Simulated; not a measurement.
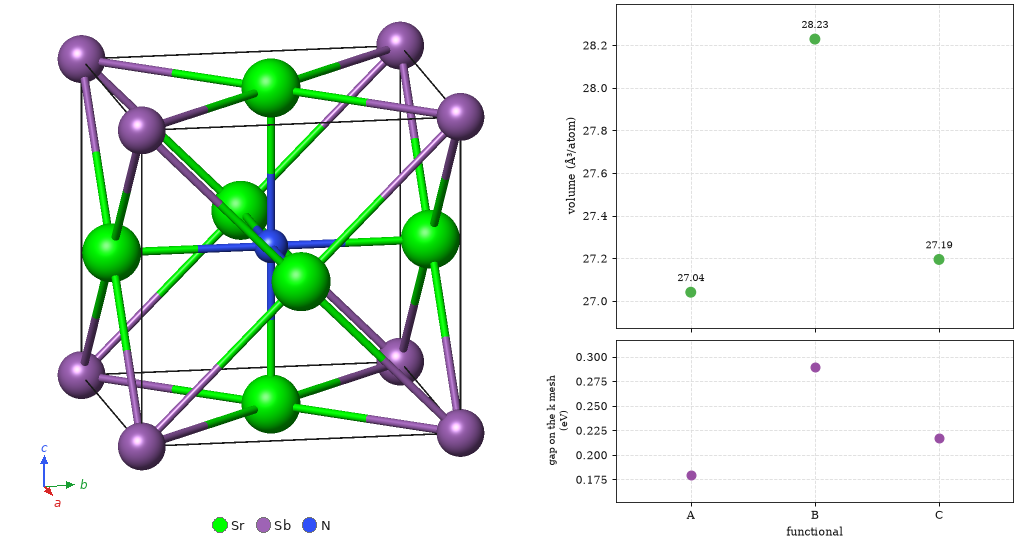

The picture above shows the volume by functional, with the gap on the k mesh below, for Sr₃SbN, space group Pm-3m (No. 221). The labels are replaced by letters. In alphabetical order the cases are: PBE; PBE+D3(BJ); PBEsol. The conventional cell is drawn beside the plot.

The given structure:
```
Sr Sb N
1.0
     5.19497    0.00000    0.00000
     0.00000    5.19497    0.00000
     0.00000    0.00000    5.19497
Sr Sb N
3 1 1
Direct
  0.00000 0.50000 0.50000
  0.50000 0.50000 0.00000
  0.50000 0.00000 0.50000
  0.00000 0.00000 0.00000
  0.50000 0.50000 0.50000
```

Computed with an electronic-structure code: volume and cell lengths of one structure relaxed by several density functionals; plane waves with PAW datasets, Γ-centred k mesh. All runs: no spin polarisation.

- occupations: Gaussian
- smearing width: 0.01 eV

The space group named is that of the starting cell.

Q: Which letter stands for which functional?

A: A: PBEsol (27.0 Å³/atom); B: PBE (28.2 Å³/atom); C: PBE+D3(BJ) (27.2 Å³/atom).

Caveats: a crossing between the sampled k points may be missed.

Wall times with 5 atoms in the input, where recorded: PBE cell relaxation, 32 s; PBEsol cell relaxation, 37 s; PBE+D3(BJ) cell relaxation, 37 s. They ran on one thread of Arm Neoverse V2. Each time covers all that its run computed. The hosts were shared, so the times are rough. The program was a development build.
